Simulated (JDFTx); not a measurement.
**Li3Sb: geometry relaxation (part 2 of 2)**

Continued. System: Li3Sb (4 atoms in the cell). Method: Kohn-Sham DFT of a periodic cell, r2SCAN, SG15-PBE-1.2, no spin polarisation (JDFTx 1.7.0 (patched build)); cutoff 1088.45 eV, 4×4×4 k-mesh, fermi-dirac of 0.05 eV. The structure derives from a Materials Project entry.

Geometry of the input (Å; fractional positions):
```
0.0000  3.2725  3.2725
3.2725  0.0000  3.2725
3.2725  3.2725  0.0000
Sb 0.0000  0.0000  0.0000
Li 0.2500  0.2500  0.2500
Li 0.7500  0.7500  0.7500
Li 0.5000  0.5000  0.5000
```

Log, continued
```
-------- Electronic minimization -----------
Will mix electronic and kinetic density at each iteration.
	FillingsUpdate:  mu: +0.253900724  nElectrons: 24.000000
	FillingsUpdate:  mu: +0.254677825  nElectrons: 24.000000
SCF: Cycle:  0   F: -91.722585499575160   dF: -2.661e-05   |Residual|: 1.819e-02   |deigs|: 2.116e-06
	FillingsUpdate:  mu: +0.254520130  nElectrons: 24.000000
SCF: Cycle:  1   F: -91.722595786149952   dF: -1.029e-05   |Residual|: 9.745e-03   |deigs|: 7.265e-04
	FillingsUpdate:  mu: +0.254391946  nElectrons: 24.000000
SCF: Cycle:  2   F: -91.722598441768042   dF: -2.656e-06   |Residual|: 1.998e-03   |deigs|: 6.640e-04
	FillingsUpdate:  mu: +0.254475107  nElectrons: 24.000000
SCF: Cycle:  3   F: -91.722598832540839   dF: -3.908e-07   |Residual|: 1.722e-03   |deigs|: 3.392e-04
	FillingsUpdate:  mu: +0.254454350  nElectrons: 24.000000
SCF: Cycle:  4   F: -91.722598958874116   dF: -1.263e-07   |Residual|: 4.138e-04   |deigs|: 1.332e-04
	FillingsUpdate:  mu: +0.254453858  nElectrons: 24.000000
SCF: Cycle:  5   F: -91.722598962070947   dF: -3.197e-09   |Residual|: 3.391e-04   |deigs|: 4.472e-06
	FillingsUpdate:  mu: +0.254460997  nElectrons: 24.000000
SCF: Cycle:  6   F: -91.722598965397196   dF: -3.326e-09   |Residual|: 8.297e-05   |deigs|: 1.698e-05
	FillingsUpdate:  mu: +0.254462527  nElectrons: 24.000000
SCF: Cycle:  7   F: -91.722598966472020   dF: -1.075e-09   |Residual|: 4.485e-05   |deigs|: 8.365e-06
	FillingsUpdate:  mu: +0.254462655  nElectrons: 24.000000
SCF: Cycle:  8   F: -91.722598966690981   dF: -2.190e-10   |Residual|: 2.030e-05   |deigs|: 2.367e-06
	FillingsUpdate:  mu: +0.254462650  nElectrons: 24.000000
SCF: Cycle:  9   F: -91.722598966705746   dF: -1.477e-11   |Residual|: 7.206e-06   |deigs|: 4.124e-07
SCF: Converged (|Delta E|<1.000000e-09 for 2 iters).

Setting wave functions to eigenvectors of Hamiltonian
# Lattice vectors:
R =
[            0      6.17855      6.17855  ]
[      6.17855            0      6.17855  ]
[      6.17855      6.17855            0  ]
unit cell volume = 471.726

# Strain tensor in Cartesian coordinates:
[ -0.000889889            0            0  ]
[            0 -0.000889889            0  ]
[            0            0 -0.000889889  ]

# Stress tensor in Cartesian coordinates [Eh/a0^3]:
[  1.33321e-05            0            0  ]
[            0  1.33321e-05            0  ]
[            0            0  1.33321e-05  ]

# Ionic positions in lattice coordinates:
ion Sb  -0.000000000000000  -0.000000000000000   0.000000000000000 1
ion Li   0.250000000000000   0.250000000000000   0.250000000000000 1
ion Li   0.750000000000000   0.750000000000000   0.750000000000000 1
ion Li   0.500000000000000   0.500000000000000   0.500000000000000 1

# Forces in Cartesian coordinates:
force Sb   0.000000000000000   0.000000000000000  -0.000000000000000 1
force Li  -0.000000000000000  -0.000000000000000  -0.000000000000000 1
force Li   0.000000000000000   0.000000000000000  -0.000000000000000 1
force Li  -0.000000000000000   0.000000000000000   0.000000000000000 1

# Energy components:
   Eewald =      -58.5207680553779213
       EH =       21.7343557873529285
     Eloc =      -63.0391051844630681
      Enl =      -26.2056687990610051
      Exc =      -12.7077122651625096
       KE =       47.0162995706572886
-------------------------------------
     Etot =      -91.7225989460542905
       TS =        0.0000000206514513
-------------------------------------
        F =      -91.7225989667057462

LatticeMinimize: Iter:   1  F: -91.722598966705746  |grad|_K:  1.398e-03  alpha:  7.000e+00  linmin: -1.000e+00

-------- Electronic minimization -----------
Will mix electronic and kinetic density at each iteration.
	FillingsUpdate:  mu: +0.254462650  nElectrons: 24.000000
	FillingsUpdate:  mu: +0.260373254  nElectrons: 24.000000
SCF: Cycle:  0   F: -91.721868543405023   dF: -1.543e-03   |Residual|: 1.390e-01   |deigs|: 1.220e-04
	FillingsUpdate:  mu: +0.259190187  nElectrons: 24.000000
SCF: Cycle:  1   F: -91.722470388744767   dF: -6.018e-04   |Residual|: 7.236e-02   |deigs|: 5.491e-03
	FillingsUpdate:  mu: +0.258266237  nElectrons: 24.000000
[... 7 further cycles ...]
SCF: Cycle:  9   F: -91.722636049332266   dF: -5.976e-10   |Residual|: 7.161e-06   |deigs|: 3.215e-06
	FillingsUpdate:  mu: +0.258754535  nElectrons: 24.000000
SCF: Cycle: 10   F: -91.722636049372980   dF: -4.071e-11   |Residual|: 4.112e-06   |deigs|: 8.501e-07
SCF: Converged (|Delta E|<1.000000e-09 for 2 iters).

Setting wave functions to eigenvectors of Hamiltonian
# Lattice vectors:
R =
[            0      6.15476      6.15476  ]
[      6.15476            0      6.15476  ]
[      6.15476      6.15476            0  ]
unit cell volume = 466.298

# Strain tensor in Cartesian coordinates:
[  -0.00473702            0            0  ]
[            0  -0.00473702            0  ]
[            0            0  -0.00473702  ]

# Stress tensor in Cartesian coordinates [Eh/a0^3]:
[  1.83318e-07            0            0  ]
[            0  1.83318e-07            0  ]
[            0            0  1.83318e-07  ]

# Ionic positions in lattice coordinates:
ion Sb   0.000000000000000  -0.000000000000000   0.000000000000000 1
ion Li   0.250000000000000   0.250000000000000   0.250000000000000 1
ion Li   0.750000000000000   0.750000000000000   0.750000000000000 1
ion Li   0.500000000000000   0.500000000000000   0.500000000000000 1

# Forces in Cartesian coordinates:
force Sb  -0.000000000000000   0.000000000000000  -0.000000000000000 1
force Li  -0.000000000000000  -0.000000000000000   0.000000000000000 1
force Li   0.000000000000000   0.000000000000000  -0.000000000000000 1
force Li   0.000000000000000  -0.000000000000000   0.000000000000000 1

# Energy components:
   Eewald =      -58.7469769081448803
       EH =       21.6012139241817849
     Eloc =      -62.6858979448199278
      Enl =      -26.2030679189737796
      Exc =      -12.7135570879190318
       KE =       47.0256499054501305
-------------------------------------
     Etot =      -91.7226360302257149
       TS =        0.0000000191472648
-------------------------------------
        F =      -91.7226360493729800

LatticeMinimize: Iter:   2  F: -91.722636049372980  |grad|_K:  1.900e-05  alpha:  1.000e+00  linmin: -1.000e+00

-------- Electronic minimization -----------
Will mix electronic and kinetic density at each iteration.
	FillingsUpdate:  mu: +0.258754535  nElectrons: 24.000000
	FillingsUpdate:  mu: +0.258833920  nElectrons: 24.000000
SCF: Cycle:  0   F: -91.722635890501635   dF: -2.424e-07   |Residual|: 1.747e-03   |deigs|: 2.004e-08
	FillingsUpdate:  mu: +0.258818012  nElectrons: 24.000000
SCF: Cycle:  1   F: -91.722636028438643   dF: -1.379e-07   |Residual|: 9.531e-04   |deigs|: 7.300e-05
	FillingsUpdate:  mu: +0.258805357  nElectrons: 24.000000
[... 2 further cycles ...]
SCF: Cycle:  4   F: -91.722636057122756   dF: -5.389e-10   |Residual|: 3.353e-05   |deigs|: 1.125e-05
	FillingsUpdate:  mu: +0.258811674  nElectrons: 24.000000
SCF: Cycle:  5   F: -91.722636057178860   dF: -5.610e-11   |Residual|: 1.515e-05   |deigs|: 1.808e-06
SCF: Converged (|Delta E|<1.000000e-09 for 2 iters).

Setting wave functions to eigenvectors of Hamiltonian
# Lattice vectors:
R =
[            0      6.15445      6.15445  ]
[      6.15445            0      6.15445  ]
[      6.15445      6.15445            0  ]
unit cell volume = 466.226

# Strain tensor in Cartesian coordinates:
[  -0.00478815            0            0  ]
[            0  -0.00478815            0  ]
[            0            0  -0.00478815  ]

# Stress tensor in Cartesian coordinates [Eh/a0^3]:
[  2.95742e-08            0            0  ]
[            0  2.95742e-08            0  ]
[            0            0  2.95742e-08  ]

# Ionic positions in lattice coordinates:
ion Sb   0.000000000000000  -0.000000000000000  -0.000000000000000 1
ion Li   0.250000000000000   0.250000000000000   0.250000000000000 1
ion Li   0.750000000000000   0.750000000000000   0.750000000000000 1
ion Li   0.500000000000000   0.500000000000000   0.500000000000000 1

# Forces in Cartesian coordinates:
force Sb  -0.000000000000000   0.000000000000000  -0.000000000000000 1
force Li  -0.000000000000000   0.000000000000000  -0.000000000000000 1
force Li   0.000000000000000   0.000000000000000   0.000000000000000 1
force Li  -0.000000000000000  -0.000000000000000   0.000000000000000 1

# Energy components:
   Eewald =      -58.7499948236371381
       EH =       21.5994443841494004
     Eloc =      -62.6811924271302559
      Enl =      -26.2030348579649441
      Exc =      -12.7136364723741799
       KE =       47.0257781589052826
-------------------------------------
     Etot =      -91.7226360380518457
       TS =        0.0000000191270082
-------------------------------------
        F =      -91.7226360571788604

LatticeMinimize: Iter:   3  F: -91.722636057178860  |grad|_K:  3.065e-06  alpha:  1.000e+00  linmin: -1.000e+00

-------- Electronic minimization -----------
Will mix electronic and kinetic density at each iteration.
	FillingsUpdate:  mu: +0.258811674  nElectrons: 24.000000
	FillingsUpdate:  mu: +0.258826686  nElectrons: 24.000000
SCF: Cycle:  0   F: -91.722636054081761   dF: -1.064e-08   |Residual|: 3.014e-04   |deigs|: 6.226e-10
	FillingsUpdate:  mu: +0.258824698  nElectrons: 24.000000
SCF: Cycle:  1   F: -91.722636055505319   dF: -1.424e-09   |Residual|: 1.822e-04   |deigs|: 9.632e-06
	FillingsUpdate:  mu: +0.258820721  nElectrons: 24.000000
SCF: Cycle:  2   F: -91.722636056910574   dF: -1.405e-09   |Residual|: 4.231e-05   |deigs|: 1.843e-05
	FillingsUpdate:  mu: +0.258821832  nElectrons: 24.000000
SCF: Cycle:  3   F: -91.722636057194876   dF: -2.843e-10   |Residual|: 1.820e-05   |deigs|: 4.339e-06
	FillingsUpdate:  mu: +0.258822647  nElectrons: 24.000000
SCF: Cycle:  4   F: -91.722636057233103   dF: -3.823e-11   |Residual|: 8.388e-06   |deigs|: 2.644e-06
SCF: Converged (|Delta E|<1.000000e-09 for 2 iters).

Setting wave functions to eigenvectors of Hamiltonian
# Lattice vectors:
R =
[            0      6.15439      6.15439  ]
[      6.15439            0      6.15439  ]
[      6.15439      6.15439            0  ]
unit cell volume = 466.213

# Strain tensor in Cartesian coordinates:
[  -0.00479748            0            0  ]
[            0  -0.00479748            0  ]
[            0            0  -0.00479748  ]

# Stress tensor in Cartesian coordinates [Eh/a0^3]:
[ -4.45753e-08            0            0  ]
[            0 -4.45753e-08            0  ]
[            0            0 -4.45753e-08  ]

# Ionic positions in lattice coordinates:
ion Sb   0.000000000000000  -0.000000000000000   0.000000000000000 1
ion Li   0.250000000000000   0.250000000000000   0.250000000000000 1
ion Li   0.750000000000000   0.750000000000000   0.750000000000000 1
ion Li   0.500000000000000   0.500000000000000   0.500000000000000 1

# Forces in Cartesian coordinates:
force Sb  -0.000000000000000   0.000000000000000   0.000000000000000 1
force Li  -0.000000000000000  -0.000000000000000   0.000000000000000 1
force Li   0.000000000000000  -0.000000000000000  -0.000000000000000 1
force Li   0.000000000000000  -0.000000000000000  -0.000000000000000 1

# Energy components:
   Eewald =      -58.7505455371406384
       EH =       21.5991054296502298
     Eloc =      -62.6803118287188781
      Enl =      -26.2030288541203298
      Exc =      -12.7136479738677508
       KE =       47.0257927260895627
-------------------------------------
     Etot =      -91.7226360381078081
       TS =        0.0000000191253015
-------------------------------------
        F =      -91.7226360572331032

LatticeMinimize: Iter:   4  F: -91.722636057233103  |grad|_K:  4.620e-06  alpha:  1.000e+00  linmin:  1.000e+00
LatticeMinimize: Converged (|Delta F|<1.000000e-06 for 2 iters).

Dumping 'run.eigStats' ...
	eMin: -1.539251 at state 0 ( [ +0.000000 +0.000000 +0.000000 ] spin 0 )
	HOMO: +0.236044 at state 0 ( [ +0.000000 +0.000000 +0.000000 ] spin 0 )
	mu  : +0.258823
	LUMO: +0.281597 at state 6 ( [ +0.000000 +0.500000 +0.500000 ] spin 0 )
	eMax: +0.598481 at state 6 ( [ +0.000000 +0.500000 +0.500000 ] spin 0 )
	HOMO-LUMO gap: +0.045553
	Optical gap  : +0.107038 at state 0 ( [ +0.000000 +0.000000 +0.000000 ] spin 0 )
Done!
```

Trajectory as extended XYZ (Å, eV, eV/Å), 5 frames, from step=0 to step=4
```
4
Lattice="0.0000 3.2725 3.2725 3.2725 0.0000 3.2725 3.2725 3.2725 0.0000" Properties=species:S:1:pos:R:3:forces:R:3 step=0 energy=-2495.89856
Sb    0.0000    0.0000    0.0000    0.0000   0.0000   0.0000
Li    1.6362    1.6362    1.6362    0.0000   0.0000   0.0000
Li    4.9087    4.9087    4.9087    0.0000   0.0000   0.0000
Li    3.2725    3.2725    3.2725    0.0000   0.0000   0.0000
4
Lattice="0.0000 3.2695 3.2695 3.2695 0.0000 3.2695 3.2695 3.2695 0.0000" Properties=species:S:1:pos:R:3:forces:R:3 step=1 energy=-2495.89907
Sb    0.0000    0.0000    0.0000    0.0000   0.0000   0.0000
Li    1.6348    1.6348    1.6348    0.0000   0.0000   0.0000
Li    4.9043    4.9043    4.9043    0.0000   0.0000   0.0000
Li    3.2695    3.2695    3.2695    0.0000   0.0000   0.0000
4
Lattice="0.0000 3.2570 3.2570 3.2570 0.0000 3.2570 3.2570 3.2570 0.0000" Properties=species:S:1:pos:R:3:forces:R:3 step=2 energy=-2495.90008
Sb    0.0000    0.0000    0.0000    0.0000   0.0000   0.0000
Li    1.6285    1.6285    1.6285    0.0000   0.0000   0.0000
Li    4.8854    4.8854    4.8854    0.0000   0.0000   0.0000
Li    3.2570    3.2570    3.2570    0.0000   0.0000   0.0000
4
Lattice="0.0000 3.2568 3.2568 3.2568 0.0000 3.2568 3.2568 3.2568 0.0000" Properties=species:S:1:pos:R:3:forces:R:3 step=3 energy=-2495.90008
Sb    0.0000    0.0000    0.0000    0.0000   0.0000   0.0000
Li    1.6284    1.6284    1.6284    0.0000   0.0000   0.0000
Li    4.8852    4.8852    4.8852    0.0000   0.0000   0.0000
Li    3.2568    3.2568    3.2568    0.0000   0.0000   0.0000
4
Lattice="0.0000 3.2568 3.2568 3.2568 0.0000 3.2568 3.2568 3.2568 0.0000" Properties=species:S:1:pos:R:3:forces:R:3 step=4 energy=-2495.90008
Sb    0.0000    0.0000    0.0000    0.0000   0.0000   0.0000
Li    1.6284    1.6284    1.6284    0.0000   0.0000   0.0000
Li    4.8851    4.8851    4.8851    0.0000   0.0000   0.0000
Li    3.2568    3.2568    3.2568    0.0000   0.0000   0.0000
```

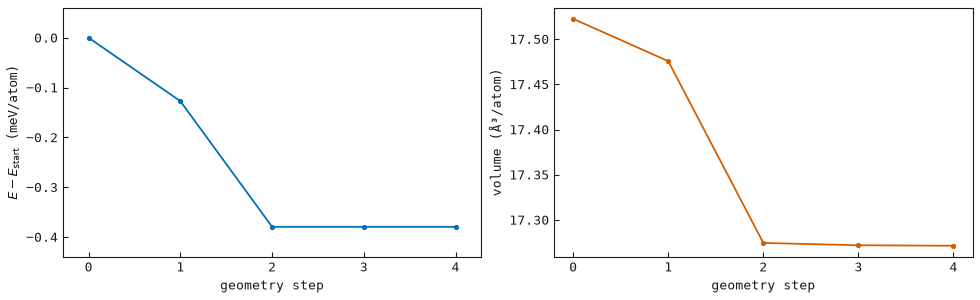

Fig. 1: Progress of the relaxation, step by step (steps are counted from 0). The atoms keep their places relative to the cell (all moves are under 0.005 Å). The volume changes by −1.4 %, with a = b = c 6.545 → 6.514 Å (−0.5 %). Among the contacts that change: Sb1–Li4 3.272 → 3.257 Å, Sb1–Li2 2.834 → 2.820 Å, Li2–Li4 2.834 → 2.820 Å. The space group stays Fm-3m (No. 225). Over 4 geometry steps the energy falls by 0.4 meV per atom. All forces vanish by symmetry, so only the cell relaxes. (Atoms are counted from 1 in the order of the input.)

Launch command: `jdftx -c 2 -i Li3Sb.in -o Li3Sb.out`.
